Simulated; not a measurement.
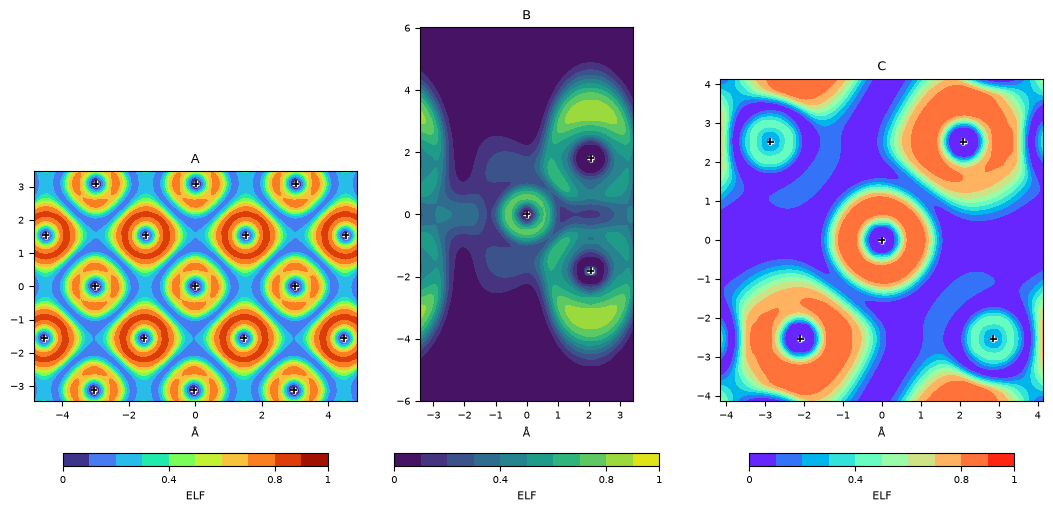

The ELF of 3 systems, each on a plane through atoms (crosses mark nuclei in the plane).

Level of theory: DFT PBE, scalar-relativistic, plane waves, PAW.

System 1: Te$_{2}$W (slab), the (110) plane of the calculation cell, a cut from vacuum to vacuum. 

```
W Te
1.0
     3.55832    0.00000    0.00000
    -1.77916    3.08159    0.00000
     0.00000    0.00000   31.02562
W Te
1 2
Direct
  0.33333 0.66667 0.29008
  0.66667 0.33333 0.34854
  0.66667 0.33333 0.23162
```

System 2: BaMg$_{2}$P$_{2}$, the (110) plane of the conventional cell. Space group P-3m1; a cell that goes back to a database of computed crystals (as listed there, or changed since), not necessarily the ambient phase; started from the database_164 prototype, which need not be the ambient phase.

```
Ba Mg P
1.0
     4.38300    0.00000    0.00000
    -2.19150    3.79579    0.00000
     0.00000    0.00000    7.59673
Ba Mg P
1 2 2
Direct
  0.00000 0.00000 0.00000
  0.66667 0.33333 0.37687
  0.33333 0.66667 0.62313
  0.66667 0.33333 0.72432
  0.33333 0.66667 0.27568
```

System 3: TaN, the (011) plane of the conventional cell. Space group P1; not relaxed (largest force 0.4 eV/Å); computed pressure about 5 GPa in this cell.

```yaml
crystal:
  lattice:
    - [0.03329, 2.11527, 2.13463]
    - [2.33116, -2.18028, 0.09830]
    - [2.15100, 2.19672, -4.31742]
  atoms:
    - { symbol: Ta, position: [0.50160, 0.24947, 0.74774] }
    - { symbol: Ta, position: [0.50150, 0.75196, 0.25250] }
    - { symbol: N, position: [0.99956, 0.00796, 0.00152] }
    - { symbol: N, position: [0.99734, 0.49061, 0.49824] }
```

Question: Match each panel to its system.

Answer: Panel A is system 3, TaN: the plane holds Ta and N. Ta–N (2.14 Å): the ELF peaks at about 0.80 in the valence shell of N, 0.6 Å from its nucleus, and is about 0.20 at the midpoint (no shared electron pair shows on this line). Panel B is system 1, Te$_{2}$W: the plane holds W and Te. Te–W (2.74 Å): the ELF peaks at about 0.65 between the atoms. Panel C is system 2, BaMg$_{2}$P$_{2}$: the plane holds Ba, Mg and P. Ba–P (3.28 Å): the ELF peaks at about 0.85 in the valence shell of P, 0.9 Å from its nucleus, and drops to about 0.15 between the two atoms: no shared electron pair shows on this line.

Wall time of the runs: PBE cell relaxation (2 runs, 3 to 5 atoms), 23 to 48 s each on 1 to 4 threads; PBE single point (4 atoms), 52 s on 2 threads. They ran on various Arm Neoverse and Intel Xeon processors. Launch command of the longest: `dft run input.yaml --threads 2 --pin off --max-ram 5120MiB --backend cpu --events-out ev --progress --plain --runs-dir out`. The times give a sense of scale, and aren't a controlled comparison. The hosts were shared, and the program was a development build.
